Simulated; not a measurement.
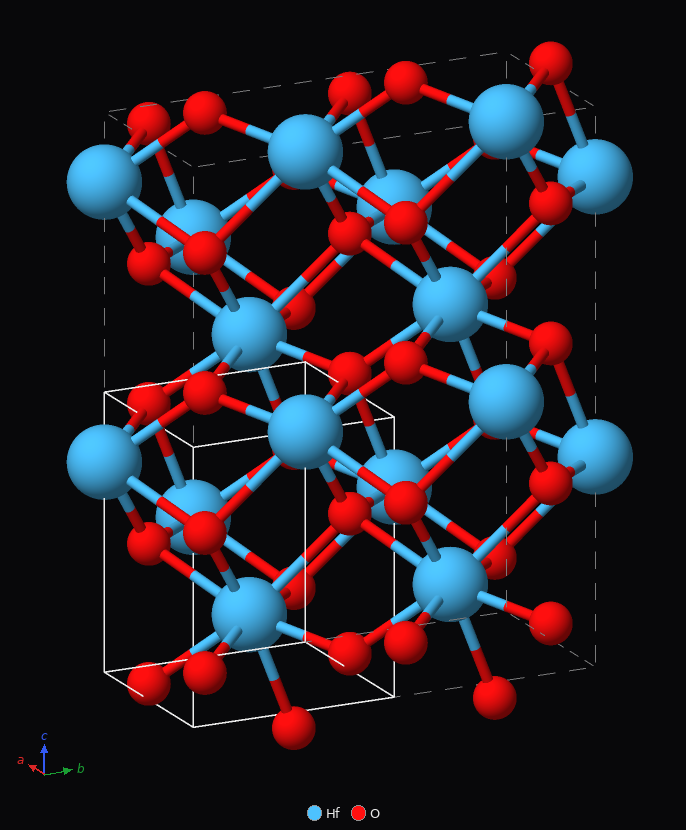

A ball-and-stick picture of a crystal structure, seen from a general direction. One conventional unit cell is drawn solid; the view covers 1×2×2 cells.

In words:

- The stoichiometry is HfO2.
- The atoms follow space group Pmmn (No. 59); the Bravais lattice is primitive orthorhombic.
- Cell content 2 Hf, 4 O; Z = 2.
- About every Hf there are eight O in a distorted cubic arrangement. O is coordinated by four Hf in a distorted tetrahedral arrangement. Some metal-metal contacts may not be counted.
- The bonds build a three-dimensional framework.

Origin of the cell: a structure listed in the Materials Project. The cell was then strained or its atoms displaced on purpose. The program was used for an electronic-structure calculation on it.

At this level of theory the cell isn't at rest (stretched, at -19 GPa and forces up to 1.5 eV/Å), so its distances can differ from those at equilibrium, the more so the softer the solid.

Time and hardware: the PBE single point behind this (6 atoms in its input) took 7.4 s of wall time on one thread of Arm Neoverse V2, with a peak memory of 0.4 GiB. The host was shared with other jobs. The program was a development build.
